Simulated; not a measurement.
# Single-point calculation of H2O

System: H2O (molecule in a box, 3 atoms in the cell).
Method: DFT PBE, scalar-relativistic, plane waves, PAW, no spin polarisation.

The structure derives from an entry of the Crystallography Open Database. It belongs to a series of runs on one base structure; here: the molecular layer at its places in the relaxed adsorbed structure. Figures and captions count atoms from 1; the log counts them from 0 in places.

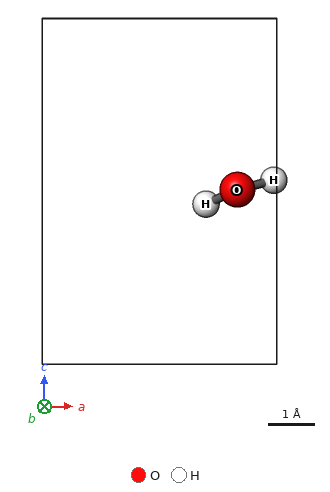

Fig. 1: The input geometry (ball-and-stick view of the cell of the calculation, with the vacuum cut short, along the b axis). Near neighbours in the crystal (not all of them lie inside the picture): O has 2 H at 0.97 to 0.99 Å; H has 1 O at 0.97 to 0.99 Å.

**Input file**
```yaml
crystal:
  lattice:
    - [5.5767721138, 0.0, 0.0]
    - [-2.7883860569, 6.2716036483, 0.0]
    - [0.0, 0.0, 27.8225569723]
  atoms:
    - { symbol: O, position: [0.8322608953, 0.1303513747, 0.65366795] }
    - { symbol: H, position: [0.9875040251, 0.2587250868, 0.6610253347] }
    - { symbol: H, position: [0.69835184, 0.1806782327, 0.6423848971] }
basis:
  ecutwfc: 420
kpoints:
  mp_grid: { grid: [4, 3, 1] }
hamiltonian:
  xc: pbe
scf:
  occupations: { method: gaussian, width: 0.1 }
output:
  forces: true
  eigenvalues: true
  write_density: true
  volumetric_format: npy
efield:
  axis: 3
  dipole_correction: true
  ramp_width: 0.04
```

Machine: 4 threads of Arm Neoverse V2, 24 GiB of memory available, shared host.

Launched with:
```bash
dft run input.yaml --threads 4 --pin off --max-ram 10240MiB --backend cpu --events-out ev --progress --plain --runs-dir out
```

**What the program printed**
```
Engine: dft, aarch64-unknown-linux-gnu
Pseudopotentials: kind: paw
Pseudopotential: O, paw, valence charge 6, recommended cutoff 420 eV (normal), O.paw
Pseudopotential: H, paw, valence charge 1, recommended cutoff 420 eV (normal), H.paw
Functional definition: PBE
  parameter kappa = 0.804
  parameter beta = 0.06672455060314922
  exchange = pbe_x(kappa = kappa, mu = beta*pi^2/3)
  correlation = pbe_c(beta = beta)
Crystal: 3 atoms, lattice volume = 973.102 Å³
Basis set: ecut = 420 eV, 19057 PW (Γ), exchange–correlation on 80×96×384 points (8 copies of the dense FFT grid, shifted against one another)
Bands: 8, of which v1, the nominal top of the filled ones, is band 4 counted from 1 (3 counted from 0)
Symmetry: 1 space group operations
Space group: P1 (ITA 1), of the structure as read, at distance tolerance 9.9e-5 Å
k-points: 7 of 12 (time reversal used)
Non-local potential: O, projectors of the file, l = 0: 2, l = 1: 2, l = 2: 1
Non-local potential: H, projectors of the file, l = 0: 2, l = 1: 1
PAW form: soft (Blöchl's): semilocal exchange-correlation on the pseudo side does not see the compensation charge
PAW one-centre angular grid: O, 110 points (default); XC on 64 Gauss nodes
PAW one-centre angular grid: H, 110 points (default); XC on 64 Gauss nodes
Initial density: superposition of atomic densities (neutral atoms: chi_scale 0, normalization atom), corrected by the library's trained network
Initial wavefunctions: pseudopotential atomic-orbital guess
Functional: x = pbe(κ = 0.804, μ = 0.2195149727645171), c = pbe(β = 0.06672455060314922)
SCF iter   1: F=—  HF=-599.220421 eV  |F-HF|=—  |Δ(HF+E_count)|=         —  Δρ=4.41e-4  dr2=3.21e-3  ethr=1.77e-3  p=-0.030 e·Å  D=-5.66e-3 V/Å  ΔV_dip=0.16 eV  dr2_dipole=4.05e-8  V_vac-E_F(+/−)=4.66/4.50 eV  ⟨swp⟩=7.0  Hψ=525  notcnv=0
efield: sawtooth ramp at fractional position 0.1317 (placed from the atoms, in the widest stretch of the axis that holds none; the zero of the levels goes with the place), width 0.0400; the density the first Hamiltonian is built on has a dipole p = -0.030 e·Å; the dipole correction subtracts the counter field D = -5.66e-3 V/Å, which shifts the + side's vacuum level by +0.16 eV against the − side's; the planar-averaged density in the ramp window peaks in size at 3.7e-7 e/Å³
preconditioner: auto → Resta (q_TF=auto, 1.226 Å⁻¹)  ε∞=1.1  [insulator: Δε(μ)=5.628 eV  Ē_g=10.109 eV  σ=0.100 eV  W_gap=1.00  n_scr=24 (ndim 8)  ℏωp=2.9 eV  f_vac=0.909  D(μ)=0.00/eV (n_scr^D=0)  ε∞_Penn≈1.1  vacuum switching on, ρ_ref=7.4e-3 e/Å³]
SCF iter   2: F=—  HF=-599.220240 eV  |F-HF|=—  |Δ(HF+E_count)|=   1.82e-4  Δρ=2.47e-4  dr2=4.72e-4  ethr=4.01e-5  p=-0.031 e·Å  D=-5.72e-3 V/Å  ΔV_dip=0.16 eV  dr2_dipole=5.93e-9  V_vac-E_F(+/−)=4.61/4.45 eV  ⟨swp⟩=2.0  Hψ=146  notcnv=0
SCF iter   3: F=—  HF=-599.220404 eV  |F-HF|=—  |Δ(HF+E_count)|=   1.65e-4  Δρ=7.63e-5  dr2=1.11e-4  ethr=5.89e-6  p=-0.031 e·Å  D=-5.75e-3 V/Å  ΔV_dip=0.16 eV  dr2_dipole=7.35e-9  V_vac-E_F(+/−)=4.61/4.45 eV  ⟨swp⟩=2.0  Hψ=79  notcnv=0
SCF iter   4: F=—  HF=-599.220481 eV  |F-HF|=—  |Δ(HF+E_count)|=   7.71e-5  Δρ=4.11e-5  dr2=1.30e-5  ethr=1.38e-6  p=-0.031 e·Å  D=-5.79e-3 V/Å  ΔV_dip=0.16 eV  dr2_dipole=1.12e-10  V_vac-E_F(+/−)=4.59/4.43 eV  ⟨swp⟩=2.3  Hψ=96  notcnv=0
SCF iter   5: F=—  HF=-599.220516 eV  |F-HF|=—  |Δ(HF+E_count)|=   3.42e-5  Δρ=5.73e-6  dr2=1.49e-7  ethr=1.63e-7  p=-0.031 e·Å  D=-5.79e-3 V/Å  ΔV_dip=0.16 eV  dr2_dipole=1.20e-11  V_vac-E_F(+/−)=4.59/4.43 eV  ⟨swp⟩=2.0  Hψ=79  notcnv=0
SCF iter   6: F=-599.220518 eV  HF=-599.220518 eV  |F-HF|=1.38e-8  |Δ(HF+E_count)|=   2.60e-6  Δρ=7.53e-7  dr2=2.12e-9  ethr=1.25e-9  p=-0.031 e·Å  D=-5.79e-3 V/Å  ΔV_dip=0.16 eV  dr2_dipole=7.25e-14  V_vac-E_F(+/−)=4.59/4.43 eV  ⟨swp⟩=13.4  Hψ=453  notcnv=0
SCF 1 converged in 6 iterations: F = -599.220518 eV  dr2 = 2.12e-9
  greatest PAW one-centre occupation: 0.867 electrons in one spin orbital (limit 2), on the O atom at site 0 (counted from 0), in its partial waves of l = 0
```

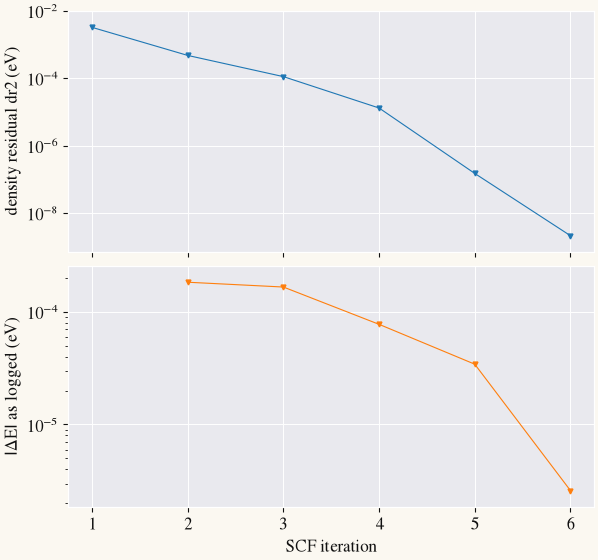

Fig. 2: Convergence of the self-consistent field: density residual dr2 and size of the energy change against the SCF iteration. The residual falls at every step.

```
SCF converged after 6 iterations
Free energy (F): -599.220518 eV
Harris-Foulkes:  -599.220518 eV  (|F-HF|=1.38e-8)
Internal energy: -599.220518 eV  (E = F + TS)
E sigma→0 (E₀):  -599.220518 eV
Fermi energy:    -4.364747 eV
Dipole field:    D = -0.005789 V/Å  (p = -0.031133 e·Å, saw-weighted, corrected)
Work function:   Φ+ = 4.5907 eV   Φ− = 4.4296 eV
Levels:          The Fermi level and band energies are counted from a zero that moves with the ramp; work functions are not
--- Per-component energies (eV) ---
  E_band       = -108.951382
  E_kinetic    = 201.293507
  E_local      = -1529.516186  (includes V_loc(G=0)·N_el)
  E_nonlocal   = 51.472257
  E_hartree    = 660.334034
  E_xc         = -90.371356
  E_vxc        = -115.411290  (∫ρ·V_xc dr)
  E_paw        = -159.492493  (= ΣΔE_a)
  E_vpaw       = -37.460533  (= ΣTr[D̂ρ^β])
  E_aug_tail   = -0.000011  (compensation charges beyond the density's cutoff)
  E_efield     = 0.000090  (sawtooth field / dipole correction)
  E_vefield    = 0.002077  (∫n·V_field dr)
  E_ewald      = 267.059639
  E_smearing   = -0.000000  (= −TS)
  E_closure    = -0.000000  (closes the sum)
  Σ components = -599.220518   (vs F -599.220518, Δ=0.00e0)
--- Forces (eV/Å), atoms counted from 1 ---
  atom   1  O     -0.74610678     0.26722064    -0.28559412
  atom   2  H     -0.26699643    -0.07876952    -0.07511713
  atom   3  H      1.01309591    -0.18845031     0.36071200
  max |Σ_I F_I| component: 7.30e-6 eV/Å
--- Band table (eV; the first three rows and the last of 7) ---
  k-point 0: bands = ["-25.0841", "-12.9887", "-9.2247", "-7.1706", "-1.5634", "0.0527", "0.1751", "0.5900"]
  k-point 1: bands = ["-25.0841", "-12.9889", "-9.2280", "-7.1700", "-1.2479", "0.4449", "0.5558", "0.6527"]
  k-point 2: bands = ["-25.0839", "-12.9944", "-9.2255", "-7.1708", "-1.1780", "0.3995", "0.5325", "0.9347"]
  k-point 6: bands = ["-25.0836", "-12.9999", "-9.2271", "-7.1709", "-0.3735", "0.3005", "1.2645", "1.3969"]
```

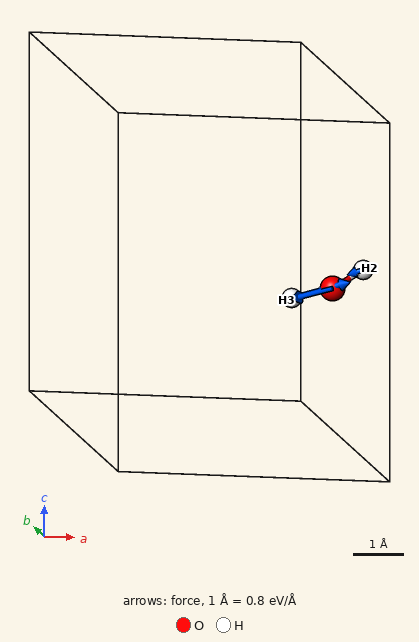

Fig. 3: Forces on the atoms as blue arrows (ball-and-stick view of the cell of the calculation, with the vacuum cut short, seen slightly off an axis; atoms are numbered from 1 in the order of the input). The largest act on H3 (1.09 eV/Å); O1 (0.84 eV/Å). The geometry is not a stationary point of this energy.

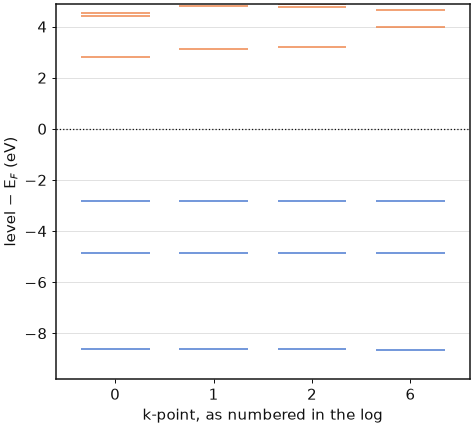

Fig. 4: Kohn–Sham levels near the Fermi level (dotted) at the few k-points that the log prints; levels within 0.02 eV of each other stand side by side. Among these points the highest filled and lowest empty levels are 5.61 eV apart, which is the gap on the mesh.

**Results in brief**

| quantity | value |
| --- | --- |
| outcome | converged |
| electrons treated | 8 |
| free energy | −599.2205 eV |
| Fermi energy | −4.365 eV |
| gap on the k-point mesh | 5.61 eV |
| largest force (length of the vector) | 1.092 eV/Å |
| wall time | 1.9 s (CPU time 7.1 s) |
| peak memory | 0.87 GiB |
